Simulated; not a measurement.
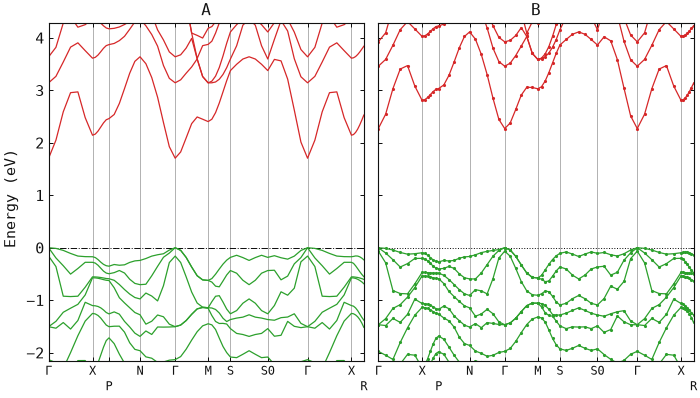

Band structures of two compounds with space group I-4 and 7 atoms in the cell that differ in one element, each in its own cell. Zero is the valence-band top, or the Fermi level for a metal. Level of theory: DFT with PBE, PAW plane waves, no spin polarisation.

Question: Which panel is which compound? They are Al₂HgS₄ and Al₂HgSe₄.

Answer: A is Al₂HgSe₄; B is Al₂HgS₄. Gaps along the path: Al₂HgS₄ 2.27 eV (direct), at 21.9 Å³ per atom; Al₂HgSe₄ 1.71 eV (direct), at 24.6 Å³ per atom. Going from S to the heavier Se narrows the gap by 0.56 eV.

Al₂HgS₄: the atoms aren't at rest in this cell (largest force 0.7 eV/Å), so the relaxed material can differ. Al₂HgSe₄: the atoms aren't at rest in this cell (largest force 0.4 eV/Å), so the relaxed material can differ. Spin-orbit coupling is left out, which matters for Hg.

Run times: of two timed runs behind this (inputs of 7 atoms), the shorter needed 1.7 min of wall time and the longer 2.2 min, on one thread (processor not recorded). The program was a development build.
